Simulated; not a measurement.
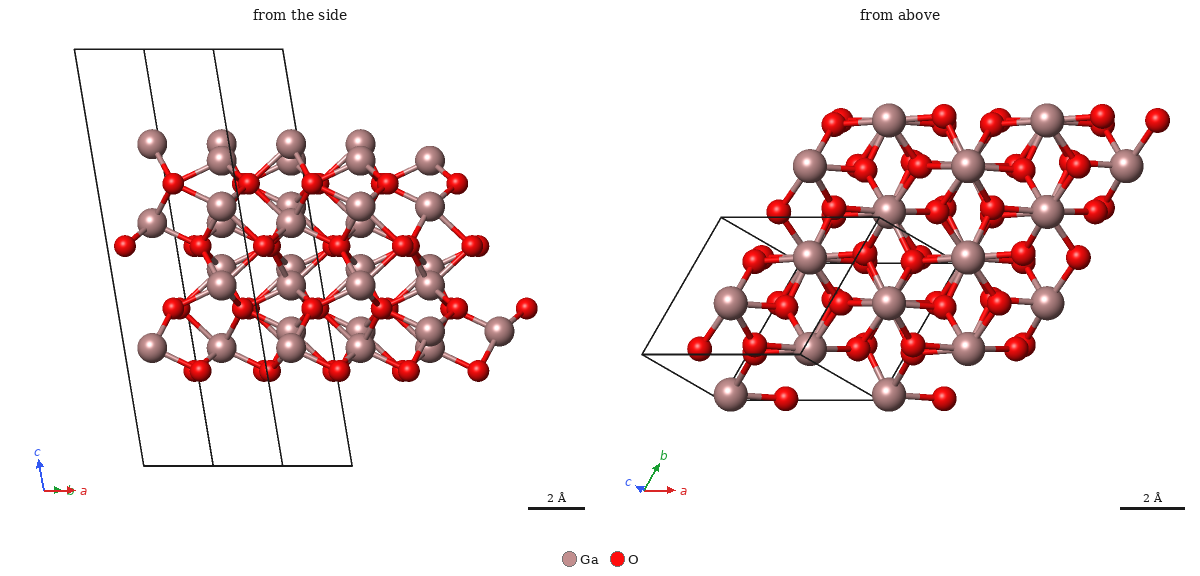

A ball-and-stick picture of a periodic slab, seen from the side and from above. The surface normal points up in side views; the box is the simulation cell. 2×2 cells are drawn in the plane, with atoms at the edges repeated.

The cell holds 8 Ga, 12 O.

> Give the termination of both faces.

The top face ends in Ga, the bottom face in O. The faces differ, so the slab can carry a dipole.

> Give the thickness from the bottom atom to the top atom.

About 8 Å from the lowest to the highest atom, with about 7 Å of vacuum to the next image.

Provenance: a structure as deposited in the Crystallography Open Database. The crystal was then opened or pressed together across a cut. It went into a calculation with the program.

At this level of theory the run's own cell isn't at rest (forces up to 2.1 eV/Å), so its distances can differ from those at equilibrium, the more so the softer the solid.

Cost: the r2SCAN single point behind this (20 atoms in its input) took 76 s of wall time on 2 threads of AMD EPYC 9R45 (Zen 5), with a peak memory of 2.1 GiB. The host was shared with other jobs. The program was a development build.
